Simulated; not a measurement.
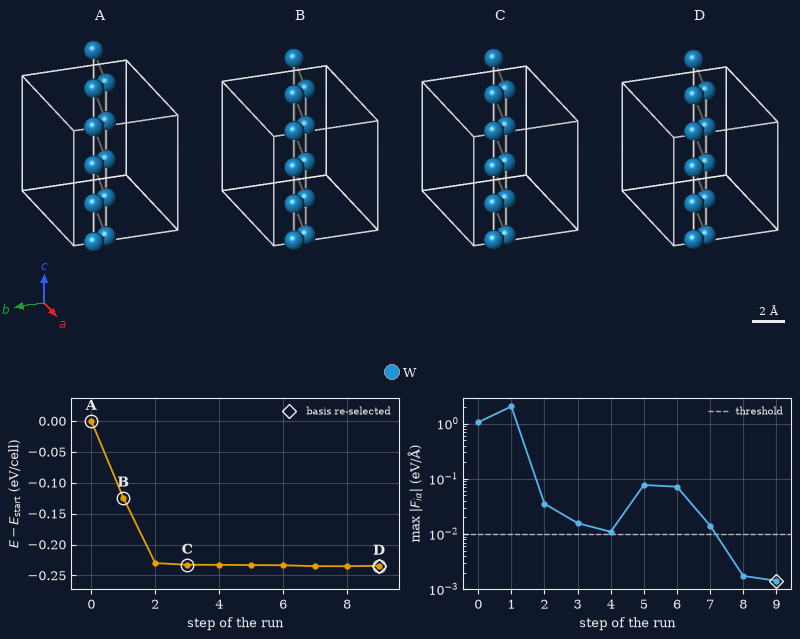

Frames of a relaxation of a wire of composition W, marked on the history of the run. The picture is a ball-and-stick view of the 3 repeat of the cell, with the vacuum cut short, seen from a free direction.

Case: strip chain of atoms.

Theory: DFT PBE, scalar-relativistic, plane waves, PAW.

Input file:
```yaml
crystal:
  lattice:
    - [11.2, 0.0, 0.0]
    - [0.0, 9.3, 0.0]
    - [0.0, 0.0, 2.6302160054]
  atoms:
    - { symbol: W, position: [0.4003034701, 0.5, 0.0], spin: 1.5 }
    - { symbol: W, position: [0.5996965299, 0.5, 0.5], spin: 1.5 }
basis:
  ecutwfc: 420
kpoints:
  mp_grid: { grid: [1, 1, 24] }
hamiltonian:
  xc: pbe
scf:
  occupations: { method: gaussian, width: 0.05 }
output:
  forces: true
  stress: true
  eigenvalues: true
  populations: true
  write_density: true
  write_potential: true
  elf: true
  volumetric_format: npy
magnetization:
  spin_polarized: true
relax:
  adjacent_minimum: "off"
  f_tol: 0.01
  max_steps: 45
  cell: { fix: [a, b, alpha, beta, gamma], stress_tol: 0.03 }
```

Run as
```bash
dft run input.yaml --threads 2 --pin off --max-ram 5120MiB --backend cpu --events-out ev --progress --plain --runs-dir out
```

**What happens along the run?**

The atoms keep their places relative to the layer's centre (all moves are under 0.005 Å). Along the periodic axis the drawn cell goes c 7.891 → 7.424 Å (−5.9 %). Some distances before and after: W1–W1 2.630 → 2.475 Å, W1–W2 2.592 → 2.556 Å. Bond angles that change, for instance: W2–W1–W2 61.0° → 57.9°. The energy falls by 0.234 eV per cell of the calculation in 8 accepted moves (9 points after the start). The largest force component goes from 1.1 to 0.0014 eV/Å. The SCF was repeated once at an unchanged geometry on a basis and grid sized afresh for the cell, which shifted the energy by 0.7 meV per cell of the calculation at most. Energy changes below include the shifts from bases selected anew. From step 0 to 1: W atoms move most (0.07 Å), energy −0.124 eV per cell of the calculation. From step 1 to 3: W atoms move most (0.06 Å), energy −0.109 eV per cell of the calculation. From step 3 to 9: energy −1.6 meV per cell of the calculation.

| step | E − E(0), meV/atom | largest force component, eV/Å | note |
| --- | --- | --- | --- |
| 0 | 0.00 | 1.0551 |  |
| 1 | -62.06 | 2.0426 |  |
| 2 | -114.99 | 0.0354 |  |
| 3 | -116.39 | 0.0157 |  |
| 4 | -116.43 | 0.0110 |  |
| 5 | -116.63 | 0.0773 |  |
| 6 | -116.76 | 0.0719 |  |
| 7 | -117.52 | 0.0142 |  |
| 8 | -117.55 | 0.0017 |  |
| 9 | -117.21 | 0.0014 | same geometry, new basis |

Limits of the set-up: the k-point mesh may be coarse for a cell with partly filled bands.

A run of the PBE cell relaxation behind this (2 atoms in its input) took 77 s on 2 threads of Arm Neoverse V1, with a peak memory of 0.56 GiB. The host was shared, so the time is rough. The program was a development build.
